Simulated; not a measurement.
## Geometry relaxation of C25H3 (part 1 of 3)

The run: geometry relaxation of C25H3 (slab, 28 atoms in the cell). Method and program: DFT PBE+D3(BJ), scalar-relativistic, plane waves, PAW, no spin polarisation.

The structure derives from an entry of the Crystallography Open Database. The input holds or restrains some coordinates. It belongs to a series of runs on one base structure; here: CH3 put at a top C site. Figures and captions count atoms from 1; the log counts them from 0 in places.

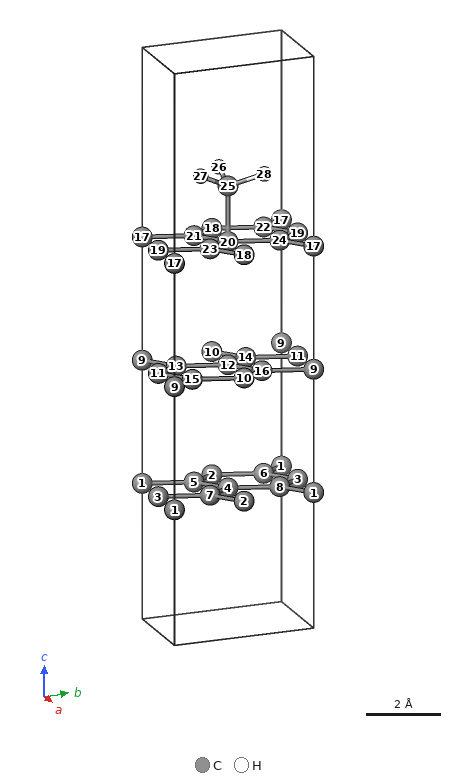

Fig. 1: The input geometry (ball-and-stick view of the cell of the calculation, with the vacuum cut short, seen slightly off an axis; atoms are numbered from 1 in the order of the input). An atom can appear more than once, as a periodic image.

### The input
```yaml
crystal:
  lattice:
    - [4.9299593294, 0.0, 0.0]
    - [-2.4649796647, 4.2694700189, 0.0]
    - [0.0, 0.0, 26.111234713]
  atoms:
    - { symbol: C, position: [0.0, 0.0, 0.3255303829] }
    - { symbol: C, position: [0.0, 0.5, 0.3255303829] }
    - { symbol: C, position: [0.5, 0.0, 0.3255303829] }
    - { symbol: C, position: [0.5, 0.5, 0.3255303829] }
    - { symbol: C, position: [0.1666666667, 0.3333333333, 0.3255303739] }
    - { symbol: C, position: [0.1666666667, 0.8333333333, 0.3255303739] }
    - { symbol: C, position: [0.6666666667, 0.3333333333, 0.3255303739] }
    - { symbol: C, position: [0.6666666667, 0.8333333333, 0.3255303739] }
    - { symbol: C, position: [0.0, 0.0, 0.4545635864] }
    - { symbol: C, position: [0.0, 0.5, 0.4545635864] }
    - { symbol: C, position: [0.5, 0.0, 0.4545635864] }
    - { symbol: C, position: [0.5, 0.5, 0.4545635864] }
    - { symbol: C, position: [0.3333333333, 0.1666666667, 0.4545635773] }
    - { symbol: C, position: [0.3333333333, 0.6666666667, 0.4545635773] }
    - { symbol: C, position: [0.8333333333, 0.1666666667, 0.4545635773] }
    - { symbol: C, position: [0.8333333333, 0.6666666667, 0.4545635773] }
    - { symbol: C, position: [0.0, 0.0, 0.5835967898] }
    - { symbol: C, position: [0.0, 0.5, 0.5835967898] }
    - { symbol: C, position: [0.5, 0.0, 0.5835967898] }
    - { symbol: C, position: [0.5, 0.5, 0.5835967898] }
    - { symbol: C, position: [0.1666666667, 0.3333333333, 0.5835967808] }
    - { symbol: C, position: [0.1666666667, 0.8333333333, 0.5835967808] }
    - { symbol: C, position: [0.6666666667, 0.3333333333, 0.5835967808] }
    - { symbol: C, position: [0.6666666667, 0.8333333333, 0.5835967808] }
    - { symbol: C, position: [0.5, 0.5, 0.6418092802] }
    - { symbol: H, position: [0.2851802052, 0.4850831244, 0.6560867343] }
    - { symbol: H, position: [0.5149168756, 0.3000970808, 0.6560867343] }
    - { symbol: H, position: [0.6999029192, 0.7148197948, 0.6560867343] }
basis:
  ecutwfc: 420
kpoints:
  mp_grid: { grid: [6, 6, 1] }
hamiltonian:
  xc: pbe
  dispersion: d3bj
scf:
  occupations: { method: gaussian, width: 0.1 }
output:
  forces: true
  eigenvalues: true
  write_density: true
  write_potential: true
  elf: true
  volumetric_format: npy
relax:
  adjacent_minimum: "off"
  f_tol: 0.03
  max_steps: 70
  constraints: [{ sites: [0, 1, 2, 3, 4, 5, 6, 7] }]
efield:
  axis: 3
  dipole_correction: true
  ramp_width: 0.04
```

Run on 4 threads of Intel Xeon @ 2.90GHz (Ice Lake), 64 GiB of memory available, shared host.

Command:
```bash
dft run input.yaml --threads 4 --pin off --max-ram 10240MiB --backend cpu --events-out ev --progress --plain --runs-dir out
```

### What the program printed
```
Engine: dft, x86_64-unknown-linux-gnu
Pseudopotentials: kind: paw
Pseudopotential: C, paw, valence charge 4, recommended cutoff 420 eV (normal), C.paw
Pseudopotential: H, paw, valence charge 1, recommended cutoff 420 eV (normal), H.paw
Functional definition: PBE
  parameter kappa = 0.804
  parameter beta = 0.06672455060314922
  exchange = pbe_x(kappa = kappa, mu = beta*pi^2/3)
  correlation = pbe_c(beta = beta)
Crystal: 28 atoms, lattice volume = 549.597 Å³
Basis set: ecut = 420 eV, 10785 PW (Γ), exchange–correlation on 72×72×360 points (8 copies of the dense FFT grid, shifted against one another)
Bands: 80, of which v1, the nominal top of the filled ones, is band 52 counted from 1 (51 counted from 0)
Symmetry: 3 space group operations
Space group: P3 (ITA 143), of the structure as read, at distance tolerance 8.2e-5 Å
k-points: 8 of 36 (time reversal used)
Non-local potential: C, projectors of the file, l = 0: 2, l = 1: 2, l = 2: 1
Non-local potential: H, projectors of the file, l = 0: 2, l = 1: 1
PAW form: soft (Blöchl's): semilocal exchange-correlation on the pseudo side does not see the compensation charge
PAW one-centre angular grid: C, 110 points (default); XC on 64 Gauss nodes
PAW one-centre angular grid: H, 110 points (default); XC on 64 Gauss nodes
Initial density: superposition of atomic densities (neutral atoms: chi_scale 0, normalization atom), corrected by the library's trained network
Initial wavefunctions: pseudopotential atomic-orbital guess
Functional: x = pbe(κ = 0.804, μ = 0.2195149727645171), c = pbe(β = 0.06672455060314922)
SCF iter   1: F=—  HF=-6321.081855 eV  |F-HF|=—  |Δ(HF+E_count)|=         —  Δρ=4.70e-3  dr2=6.59e-1  ethr=1.77e-3  p=0.000 e·Å  D=1.06e-5 V/Å  ΔV_dip=-0.00 eV  dr2_dipole=2.23e-1  V_vac-E_F(+/−)=4.24/4.24 eV  ⟨swp⟩=13.1  Hψ=4586  notcnv=0  defer=84
efield: sawtooth ramp at fractional position 0.9708 (placed from the atoms, in the widest stretch of the axis that holds none; the zero of the levels goes with the place), width 0.0400; the density the first Hamiltonian is built on has a dipole p = 0.000 e·Å; the dipole correction subtracts the counter field D = 1.06e-5 V/Å, which shifts the + side's vacuum level by -0.00 eV against the − side's; the planar-averaged density in the ramp window peaks in size at 1.0e-5 e/Å³
preconditioner: auto → LDOS  [metal: Δε(μ)=0.041 eV  Ē_g=15.159 eV  σ=0.100 eV  W_gap=0.23  n_scr=94 (ndim 8)  ℏωp=16.1 eV  f_vac=0.568  D(μ)=6.60/eV (n_scr^D=18)  β→1.0]
SCF iter   2: F=—  HF=-6321.004036 eV  |F-HF|=—  |Δ(HF+E_count)|=   7.78e-2  Δρ=4.27e-3  dr2=1.83e-1  ethr=6.40e-4  p=0.077 e·Å  D=2.53e-2 V/Å  ΔV_dip=-0.66 eV  dr2_dipole=9.88e-3  V_vac-E_F(+/−)=3.47/4.13 eV  ⟨swp⟩=2.9  Hψ=864  notcnv=0  defer=164
SCF iter   3: F=—  HF=-6320.991605 eV  |F-HF|=—  |Δ(HF+E_count)|=   1.24e-2  Δρ=4.27e-3  dr2=1.40e-1  ethr=1.78e-4  p=0.132 e·Å  D=4.35e-2 V/Å  ΔV_dip=-1.13 eV  dr2_dipole=5.93e-4  V_vac-E_F(+/−)=3.23/4.37 eV  ⟨swp⟩=2.0  Hψ=929  notcnv=0  defer=164
SCF iter   4: F=—  HF=-6320.969860 eV  |F-HF|=—  |Δ(HF+E_count)|=   2.17e-2  Δρ=2.60e-3  dr2=6.05e-2  ethr=1.36e-4  p=0.134 e·Å  D=4.42e-2 V/Å  ΔV_dip=-1.15 eV  dr2_dipole=1.41e-5  V_vac-E_F(+/−)=3.12/4.27 eV  ⟨swp⟩=2.0  Hψ=922  notcnv=0  defer=162
SCF iter   5: F=—  HF=-6320.960899 eV  |F-HF|=—  |Δ(HF+E_count)|=   8.96e-3  Δρ=1.62e-3  dr2=2.42e-2  ethr=5.87e-5  p=0.145 e·Å  D=4.79e-2 V/Å  ΔV_dip=-1.25 eV  dr2_dipole=6.44e-5  V_vac-E_F(+/−)=3.00/4.25 eV  ⟨swp⟩=2.0  Hψ=663  notcnv=0  defer=164
SCF iter   6: F=—  HF=-6320.957023 eV  |F-HF|=—  |Δ(HF+E_count)|=   3.88e-3  Δρ=9.25e-4  dr2=7.89e-3  ethr=2.35e-5  p=0.159 e·Å  D=5.24e-2 V/Å  ΔV_dip=-1.37 eV  dr2_dipole=1.21e-3  V_vac-E_F(+/−)=2.90/4.27 eV  ⟨swp⟩=2.8  Hψ=992  notcnv=0  defer=162
SCF iter   7: F=—  HF=-6320.955737 eV  |F-HF|=—  |Δ(HF+E_count)|=   1.29e-3  Δρ=4.58e-4  dr2=1.34e-3  ethr=7.66e-6  p=0.167 e·Å  D=5.48e-2 V/Å  ΔV_dip=-1.43 eV  dr2_dipole=8.60e-5  V_vac-E_F(+/−)=2.85/4.28 eV  ⟨swp⟩=2.2  Hψ=842  notcnv=0  defer=161
SCF iter   8: F=—  HF=-6320.955667 eV  |F-HF|=—  |Δ(HF+E_count)|=   6.92e-5  Δρ=2.20e-4  dr2=3.82e-4  ethr=1.30e-6  p=0.165 e·Å  D=5.44e-2 V/Å  ΔV_dip=-1.42 eV  dr2_dipole=1.80e-6  V_vac-E_F(+/−)=2.85/4.27 eV  ⟨swp⟩=2.1  Hψ=806  notcnv=0  defer=161
SCF iter   9: F=—  HF=-6320.955643 eV  |F-HF|=—  |Δ(HF+E_count)|=   2.45e-5  Δρ=1.06e-4  dr2=1.11e-4  ethr=3.71e-7  p=0.165 e·Å  D=5.44e-2 V/Å  ΔV_dip=-1.42 eV  dr2_dipole=9.48e-8  V_vac-E_F(+/−)=2.85/4.27 eV  ⟨swp⟩=2.1  Hψ=760  notcnv=0  defer=161
SCF iter  10: F=—  HF=-6320.955642 eV  |F-HF|=—  |Δ(HF+E_count)|=   7.14e-7  Δρ=6.91e-5  dr2=3.69e-5  ethr=1.08e-7  p=0.164 e·Å  D=5.41e-2 V/Å  ΔV_dip=-1.41 eV  dr2_dipole=1.43e-6  V_vac-E_F(+/−)=2.86/4.27 eV  ⟨swp⟩=2.0  Hψ=721  notcnv=0  defer=161
SCF iter  11: F=-6320.955635 eV  HF=-6320.955643 eV  |F-HF|=7.78e-6  |Δ(HF+E_count)|=   8.34e-7  Δρ=4.99e-5  dr2=1.66e-5  ethr=2.18e-8  p=0.164 e·Å  D=5.40e-2 V/Å  ΔV_dip=-1.41 eV  dr2_dipole=4.52e-8  V_vac-E_F(+/−)=2.86/4.27 eV  ⟨swp⟩=33.6  Hψ=7702  notcnv=0
SCF 1 converged in 11 iterations: F = -6320.955635 eV  dr2 = 1.66e-5
  greatest PAW one-centre occupation: 0.678 electrons in one spin orbital (limit 2), on the C atom at site 19 (counted from 0), in its partial waves of l = 0
relax step   1: F+E_penalty+E_count = -6320.95563521 eV  Δ(F+E_penalty+E_count) = +0.000e0 eV  max|allowed force component| = 5.280e0 eV/Å  Δτ_max = 0.0000 Å  (11 SCF iters, dr2 threshold 2.25e-5 eV, accepted)
Initial density: handed on by an earlier stage of this run
Initial wavefunctions: those handed on with the density
iter 1 solved again at ethr=1.16e-3 eV; its pass at ethr=3.10e-3 eV (dr2=1.19e0 eV) is discarded
SCF iter   1: F=—  HF=-6323.005575 eV  |F-HF|=—  |Δ(HF+E_count)|=         —  Δρ=1.77e-2  dr2=1.22e0  ethr=1.16e-3  p=0.164 e·Å  D=5.40e-2 V/Å  ΔV_dip=-1.41 eV  dr2_dipole=7.10e-2  V_vac-E_F(+/−)=3.12/4.53 eV  ⟨swp⟩=1.1  Hψ=2591  notcnv=0  defer=141
efield: sawtooth ramp at fractional position 0.9708 (handed on by an earlier solve), width 0.0400; the density the first Hamiltonian is built on has a dipole p = 0.164 e·Å; the dipole correction subtracts the counter field D = 5.40e-2 V/Å, which shifts the + side's vacuum level by -1.41 eV against the − side's; the planar-averaged density in the ramp window peaks in size at 2.7e-7 e/Å³
preconditioner: auto → LDOS  [insulator: Δε(μ)=0.155 eV  Ē_g=14.739 eV  σ=0.100 eV  W_gap=0.51  n_scr=94 (ndim 8)  ℏωp=16.1 eV  f_vac=0.566  D(μ)=6.48/eV (n_scr^D=12)  ε∞_Penn≈2.2  β→1.0]
SCF iter   2: F=—  HF=-6322.750921 eV  |F-HF|=—  |Δ(HF+E_count)|=   2.55e-1  Δρ=6.91e-3  dr2=3.87e-1  ethr=1.16e-3  p=0.099 e·Å  D=3.26e-2 V/Å  ΔV_dip=-0.85 eV  dr2_dipole=4.90e-2  V_vac-E_F(+/−)=3.17/4.03 eV  ⟨swp⟩=3.0  Hψ=1046  notcnv=0  defer=144
SCF iter   3: F=—  HF=-6322.776391 eV  |F-HF|=—  |Δ(HF+E_count)|=   2.55e-2  Δρ=4.03e-3  dr2=4.31e-1  ethr=3.76e-4  p=0.217 e·Å  D=7.14e-2 V/Å  ΔV_dip=-1.86 eV  dr2_dipole=1.66e-1  V_vac-E_F(+/−)=3.16/5.03 eV  ⟨swp⟩=2.1  Hψ=1120  notcnv=0  defer=168
SCF iter   4: F=—  HF=-6322.713889 eV  |F-HF|=—  |Δ(HF+E_count)|=   6.25e-2  Δρ=2.35e-3  dr2=1.54e-1  ethr=3.76e-4  p=0.152 e·Å  D=5.02e-2 V/Å  ΔV_dip=-1.31 eV  dr2_dipole=5.58e-2  V_vac-E_F(+/−)=3.18/4.49 eV  ⟨swp⟩=2.0  Hψ=617  notcnv=0  defer=168
SCF iter   5: F=—  HF=-6322.707316 eV  |F-HF|=—  |Δ(HF+E_count)|=   6.57e-3  Δρ=1.70e-3  dr2=1.14e-1  ethr=1.50e-4  p=0.114 e·Å  D=3.76e-2 V/Å  ΔV_dip=-0.98 eV  dr2_dipole=3.55e-2  V_vac-E_F(+/−)=3.23/4.21 eV  ⟨swp⟩=2.0  Hψ=769  notcnv=0  defer=164
SCF iter   6: F=—  HF=-6322.702289 eV  |F-HF|=—  |Δ(HF+E_count)|=   5.03e-3  Δρ=1.34e-3  dr2=8.36e-2  ethr=1.10e-4  p=0.115 e·Å  D=3.79e-2 V/Å  ΔV_dip=-0.99 eV  dr2_dipole=2.83e-2  V_vac-E_F(+/−)=3.24/4.23 eV  ⟨swp⟩=1.0  Hψ=470  notcnv=0  defer=164
SCF iter   7: F=—  HF=-6322.696724 eV  |F-HF|=—  |Δ(HF+E_count)|=   5.56e-3  Δρ=6.09e-4  dr2=3.32e-3  ethr=8.12e-5  p=0.120 e·Å  D=3.96e-2 V/Å  ΔV_dip=-1.04 eV  dr2_dipole=4.53e-4  V_vac-E_F(+/−)=3.24/4.28 eV  ⟨swp⟩=1.0  Hψ=514  notcnv=0  defer=164
SCF iter   8: F=—  HF=-6322.696540 eV  |F-HF|=—  |Δ(HF+E_count)|=   1.84e-4  Δρ=3.80e-4  dr2=2.96e-3  ethr=3.23e-6  p=0.121 e·Å  D=3.99e-2 V/Å  ΔV_dip=-1.04 eV  dr2_dipole=6.59e-4  V_vac-E_F(+/−)=3.25/4.29 eV  ⟨swp⟩=2.2  Hψ=805  notcnv=0  defer=164
SCF iter   9: F=—  HF=-6322.696502 eV  |F-HF|=—  |Δ(HF+E_count)|=   3.76e-5  Δρ=3.14e-4  dr2=3.02e-3  ethr=2.87e-6  p=0.117 e·Å  D=3.85e-2 V/Å  ΔV_dip=-1.00 eV  dr2_dipole=1.26e-3  V_vac-E_F(+/−)=3.26/4.26 eV  ⟨swp⟩=1.0  Hψ=470  notcnv=0  defer=164
SCF iter  10: F=—  HF=-6322.696358 eV  |F-HF|=—  |Δ(HF+E_count)|=   1.44e-4  Δρ=1.91e-4  dr2=3.22e-4  ethr=2.87e-6  p=0.119 e·Å  D=3.93e-2 V/Å  ΔV_dip=-1.03 eV  dr2_dipole=7.66e-7  V_vac-E_F(+/−)=3.25/4.28 eV  ⟨swp⟩=1.0  Hψ=536  notcnv=0  defer=162
SCF iter  11: F=—  HF=-6322.696347 eV  |F-HF|=—  |Δ(HF+E_count)|=   1.12e-5  Δρ=1.33e-4  dr2=4.03e-4  ethr=3.12e-7  p=0.120 e·Å  D=3.96e-2 V/Å  ΔV_dip=-1.03 eV  dr2_dipole=8.30e-5  V_vac-E_F(+/−)=3.25/4.28 eV  ⟨swp⟩=2.0  Hψ=545  notcnv=0  defer=162
SCF iter  12: F=-6322.696259 eV  HF=-6322.696343 eV  |F-HF|=8.38e-5  |Δ(HF+E_count)|=   4.11e-6  Δρ=8.03e-5  dr2=8.96e-5  ethr=9.71e-8  p=0.120 e·Å  D=3.96e-2 V/Å  ΔV_dip=-1.04 eV  dr2_dipole=1.26e-5  V_vac-E_F(+/−)=3.24/4.28 eV  ⟨swp⟩=25.0  Hψ=7165  notcnv=0
SCF 2 converged in 12 iterations: F = -6322.696259 eV  dr2 = 8.96e-5
  greatest PAW one-centre occupation: 0.676 electrons in one spin orbital (limit 2), on the C atom at site 23 (counted from 0), in its partial waves of l = 0
relax step   2: F+E_penalty+E_count = -6322.69625891 eV  Δ(F+E_penalty+E_count) = -1.741e0 eV  max|allowed force component| = 2.125e0 eV/Å  Δτ_max = 0.1949 Å  (12 SCF iters, dr2 threshold 1.00e-4 eV, accepted)
[... from here on the SCF iterations and repeated set-up lines of each step are left out, up to the last step ...]
SCF 3 converged in 11 iterations: F = -6323.107565 eV  dr2 = 8.19e-5
relax step   3: F+E_penalty+E_count = -6323.10756459 eV  Δ(F+E_penalty+E_count) = -4.113e-1 eV  max|allowed force component| = 4.372e-1 eV/Å  Δτ_max = 0.1928 Å  (11 SCF iters, dr2 threshold 1.00e-4 eV, accepted)
SCF 4 converged in 10 iterations: F = -6323.148381 eV  dr2 = 1.01e-5
relax step   4: F+E_penalty+E_count = -6323.14838149 eV  Δ(F+E_penalty+E_count) = -4.082e-2 eV  max|allowed force component| = 3.919e-1 eV/Å  Δτ_max = 0.1820 Å  (10 SCF iters, dr2 threshold 1.19e-5 eV, accepted)
SCF 5 converged in 10 iterations: F = -6323.167848 eV  dr2 = 2.64e-6
relax step   5: F+E_penalty+E_count = -6323.16784821 eV  Δ(F+E_penalty+E_count) = -1.947e-2 eV  max|allowed force component| = 4.088e-1 eV/Å  Δτ_max = 0.1799 Å  (10 SCF iters, dr2 threshold 9.60e-6 eV, accepted)
SCF 6 converged in 6 iterations: F = -6323.177629 eV  dr2 = 6.78e-5
relax step   6: F+E_penalty+E_count = -6323.17762868 eV  Δ(F+E_penalty+E_count) = -9.780e-3 eV  max|allowed force component| = 2.302e-1 eV/Å  Δτ_max = 0.0255 Å  (6 SCF iters, dr2 threshold 1.00e-4 eV, accepted)
SCF 7 converged in 9 iterations: F = -6323.169892 eV  dr2 = 4.49e-6
relax step   7: F+E_penalty+E_count = -6323.16989186 eV  Δ(F+E_penalty+E_count) = +7.737e-3 eV  max|allowed force component| = 5.727e-1 eV/Å  Δτ_max = 0.0332 Å  (9 SCF iters, dr2 threshold 1.68e-5 eV, rejected (line search))
SCF 8 converged in 11 iterations: F = -6323.182087 eV  dr2 = 5.81e-8
relax step   8: F+E_penalty+E_count = -6323.18208666 eV  Δ(F+E_penalty+E_count) = -4.458e-3 eV  max|allowed force component| = 6.640e-2 eV/Å  Δτ_max = 0.0159 Å  (11 SCF iters, accepted)
SCF iter   1: F=—  HF=-6323.187735 eV  |F-HF|=—  |Δ(HF+E_count)|=         —  Δρ=2.16e-3  dr2=1.66e-2  ethr=5.93e-4  p=0.092 e·Å  D=3.01e-2 V/Å  ΔV_dip=-0.79 eV  dr2_dipole=4.60e-4  V_vac-E_F(+/−)=3.50/4.28 eV  ⟨swp⟩=2.0  Hψ=1192  notcnv=0  defer=170
efield: sawtooth ramp at fractional position 0.9708 (handed on by an earlier solve), width 0.0400; the density the first Hamiltonian is built on has a dipole p = 0.092 e·Å; the dipole correction subtracts the counter field D = 3.01e-2 V/Å, which shifts the + side's vacuum level by -0.79 eV against the − side's; the planar-averaged density in the ramp window peaks in size at 2.0e-6 e/Å³
preconditioner: auto → LDOS  [metal: Δε(μ)=0.018 eV  Ē_g=14.770 eV  σ=0.100 eV  W_gap=0.10  n_scr=94 (ndim 8)  ℏωp=16.1 eV  f_vac=0.560  D(μ)=9.69/eV (n_scr^D=68)  β→1.0]
SCF iter   2: F=—  HF=-6323.184054 eV  |F-HF|=—  |Δ(HF+E_count)|=   3.68e-3  Δρ=8.11e-4  dr2=5.23e-3  ethr=1.61e-5  p=0.092 e·Å  D=3.03e-2 V/Å  ΔV_dip=-0.79 eV  dr2_dipole=4.32e-4  V_vac-E_F(+/−)=3.49/4.28 eV  ⟨swp⟩=2.0  Hψ=1144  notcnv=0  defer=173
SCF iter   3: F=—  HF=-6323.182968 eV  |F-HF|=—  |Δ(HF+E_count)|=   1.09e-3  Δρ=1.70e-4  dr2=2.05e-4  ethr=5.07e-6  p=0.092 e·Å  D=3.03e-2 V/Å  ΔV_dip=-0.79 eV  dr2_dipole=2.82e-5  V_vac-E_F(+/−)=3.49/4.28 eV  ⟨swp⟩=2.0  Hψ=824  notcnv=0  defer=173
SCF iter   4: F=—  HF=-6323.182994 eV  |F-HF|=—  |Δ(HF+E_count)|=   2.62e-5  Δρ=6.76e-5  dr2=3.16e-5  ethr=1.99e-7  p=0.092 e·Å  D=3.04e-2 V/Å  ΔV_dip=-0.79 eV  dr2_dipole=4.32e-6  V_vac-E_F(+/−)=3.49/4.28 eV  ⟨swp⟩=2.0  Hψ=880  notcnv=0  defer=173
SCF iter   5: F=—  HF=-6323.182769 eV  |F-HF|=—  |Δ(HF+E_count)|=   2.25e-4  Δρ=4.36e-5  dr2=1.59e-5  ethr=3.07e-8  p=0.092 e·Å  D=3.03e-2 V/Å  ΔV_dip=-0.79 eV  dr2_dipole=1.45e-6  V_vac-E_F(+/−)=3.49/4.28 eV  ⟨swp⟩=2.0  Hψ=763  notcnv=0  defer=171
SCF iter   6: F=—  HF=-6323.182772 eV  |F-HF|=—  |Δ(HF+E_count)|=   3.50e-6  Δρ=3.10e-5  dr2=7.48e-6  ethr=1.54e-8  p=0.092 e·Å  D=3.03e-2 V/Å  ΔV_dip=-0.79 eV  dr2_dipole=9.35e-8  V_vac-E_F(+/−)=3.49/4.28 eV  ⟨swp⟩=2.0  Hψ=775  notcnv=0  defer=171
SCF iter   7: F=—  HF=-6323.182772 eV  |F-HF|=—  |Δ(HF+E_count)|=   6.11e-8  Δρ=2.35e-5  dr2=4.43e-6  ethr=7.26e-9  p=0.092 e·Å  D=3.02e-2 V/Å  ΔV_dip=-0.79 eV  dr2_dipole=2.87e-8  V_vac-E_F(+/−)=3.49/4.28 eV  ⟨swp⟩=2.1  Hψ=712  notcnv=0  defer=171
SCF iter   8: F=—  HF=-6323.182772 eV  |F-HF|=—  |Δ(HF+E_count)|=   2.36e-8  Δρ=1.69e-5  dr2=2.49e-6  ethr=4.30e-9  p=0.092 e·Å  D=3.02e-2 V/Å  ΔV_dip=-0.79 eV  dr2_dipole=1.90e-7  V_vac-E_F(+/−)=3.49/4.28 eV  ⟨swp⟩=2.8  Hψ=711  notcnv=0  defer=171
SCF iter   9: F=—  HF=-6323.182772 eV  |F-HF|=—  |Δ(HF+E_count)|=   3.66e-7  Δρ=1.03e-5  dr2=8.60e-7  ethr=2.41e-9  p=0.092 e·Å  D=3.02e-2 V/Å  ΔV_dip=-0.79 eV  dr2_dipole=1.28e-8  V_vac-E_F(+/−)=3.49/4.28 eV  ⟨swp⟩=2.6  Hψ=800  notcnv=0  defer=171
SCF iter  10: F=—  HF=-6323.182773 eV  |F-HF|=—  |Δ(HF+E_count)|=   2.73e-7  Δρ=4.38e-6  dr2=1.35e-7  ethr=8.35e-10  p=0.092 e·Å  D=3.02e-2 V/Å  ΔV_dip=-0.79 eV  dr2_dipole=8.13e-9  V_vac-E_F(+/−)=3.49/4.28 eV  ⟨swp⟩=2.0  Hψ=793  notcnv=0  defer=171
SCF iter  11: F=-6323.182773 eV  HF=-6323.182773 eV  |F-HF|=9.55e-8  |Δ(HF+E_count)|=   8.99e-8  Δρ=1.41e-6  dr2=1.09e-8  ethr=9.71e-11  p=0.092 e·Å  D=3.02e-2 V/Å  ΔV_dip=-0.79 eV  dr2_dipole=1.34e-10  V_vac-E_F(+/−)=3.49/4.28 eV  ⟨swp⟩=17.8  Hψ=5164  notcnv=0
SCF 9 converged in 11 iterations: F = -6323.182773 eV  dr2 = 1.09e-8
relax step   9: F+E_penalty+E_count = -6323.18277292 eV  Δ(F+E_penalty+E_count) = -6.863e-4 eV  max|allowed force component| = 1.570e-2 eV/Å  Δτ_max = 0.0228 Å  (11 SCF iters, accepted)
```
